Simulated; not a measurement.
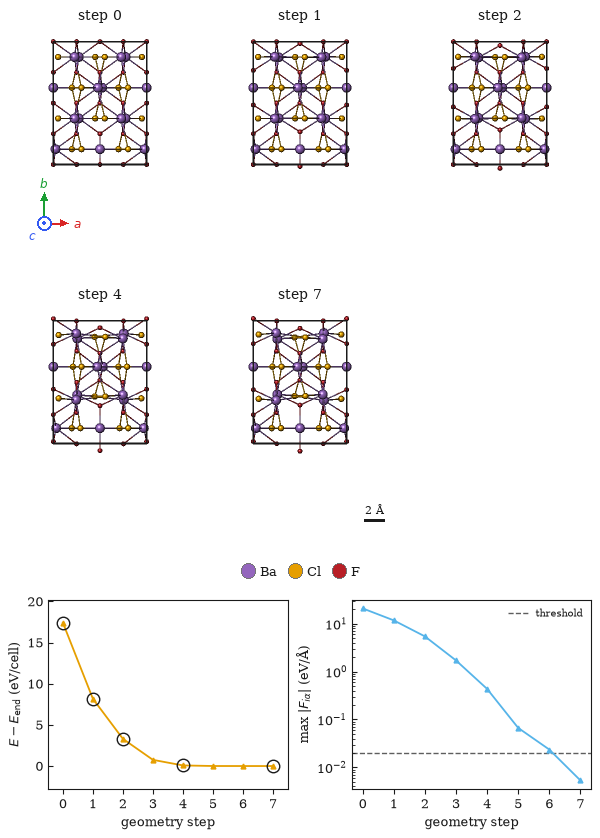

Frames of a relaxation of a defect cell of composition Ba7Cl8F8 (cell charge −2) (started half-way along a vacancy jump, in the symmetry of that start), marked on the history of the run. The picture is a ball-and-stick view of the conventional cell (2 times the calculation's cell) (origin shifted), seen along the c axis. Lengths and directions refer to the drawn axes.

These are results of DFT PBE, scalar-relativistic, plane waves, PAW, not measurements. Settings: plane-wave cutoff 420 eV; k-point mesh 4 × 4 × 4; occupations gaussian; smearing width 0.05 eV; no spin polarisation; atoms relaxed in a fixed cell; force threshold 0.02 eV/Å; at most 60 steps.

### Describe the path.

The energy falls by 17.417 eV per cell of the calculation in 7 geometry steps. The largest force component goes from 21 to 0.0053 eV/Å. The largest moves, 0.78 Å, are those of F atoms. By element the largest moves are F 0.78 Å, Ba 0.35 Å, Cl 0.20 Å. The cell stays as it was. Near-neighbour distances that change, for instance: Ba–F 1.567 → 2.350 Å, Ba–Cl 3.318 → 3.587 Å, Ba–Cl 3.318 → 3.067 Å, Ba–Cl 4.083 → 4.218 Å. Among the angles between lasting bonds that change: Ba–F–Ba 108.2° → 129.9°, Ba–F–Ba 125.9° → 115.1°, Ba–Cl–Ba 109.2° → 119.0°. The run took of the order of 22 core-minutes on a shared host. From step 0 to 1: F atoms move most (0.20 Å), energy −9.239 eV per cell of the calculation. From step 1 to 2: F atoms move most (0.20 Å), energy −4.870 eV per cell of the calculation. From step 2 to 4: F atoms move most (0.33 Å), energy −3.233 eV per cell of the calculation. From step 4 to 7: Cl atoms move most (0.13 Å), energy −74.5 meV per cell of the calculation.

```csv
step,"E − E(0), meV/atom","largest force component, eV/Å"
0,0.00,21.0201
1,-401.71,11.8106
2,-613.45,5.4652
3,-724.46,1.7195
4,-754.02,0.4369
5,-757.04,0.0668
6,-757.22,0.0235
7,-757.26,0.0053
```

Limits of the set-up: the cell is charged, on a uniform background, and energies carry no finite-size correction.
